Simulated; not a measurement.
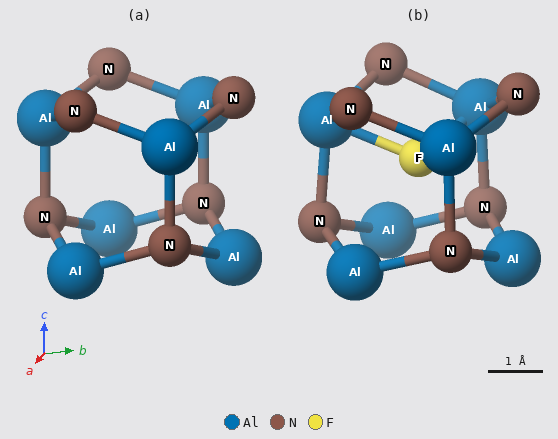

Left: perfect AlN. Right: the same region with one point defect, after relaxing the atoms in a supercell of 48 sites. A ball-and-stick model of the atoms within 3.3 Å of one point, seen slightly off an axis.

Theory: DFT PBE, scalar-relativistic, plane waves, PAW. Settings: plane-wave cutoff 420 eV; k-point mesh 2 × 2 × 2; occupations gaussian; smearing width 0.01 eV; no spin polarisation. The cell is small and the k-mesh coarse, so the numbers are rough. A uniform background neutralises the charged cell. The axes drawn are those of the host's conventional cell.

Question: What kind of defect was made?

Answer: An extra fluorine atom is put between the host's atoms (an interstitial).

The charge state of the cell is −1.

Question: What does the relaxation do around it?

Answer: The F atom starts with 3 N at 2.00 Å, 6 Al at 2.09 to 2.32 Å around its place and ends with 3 Al at 1.87 Å. Of the host's atoms, a nitrogen atom moves furthest from its site, by 0.13 Å.

Wall times, where recorded: PBE single point (48 atoms), 6.5 s; PBE relaxation (49 atoms), 26 s. They ran on 4 threads of Arm Neoverse V2. The times give a sense of scale, and aren't a controlled comparison. The machines were shared with other jobs. The program was a development build.
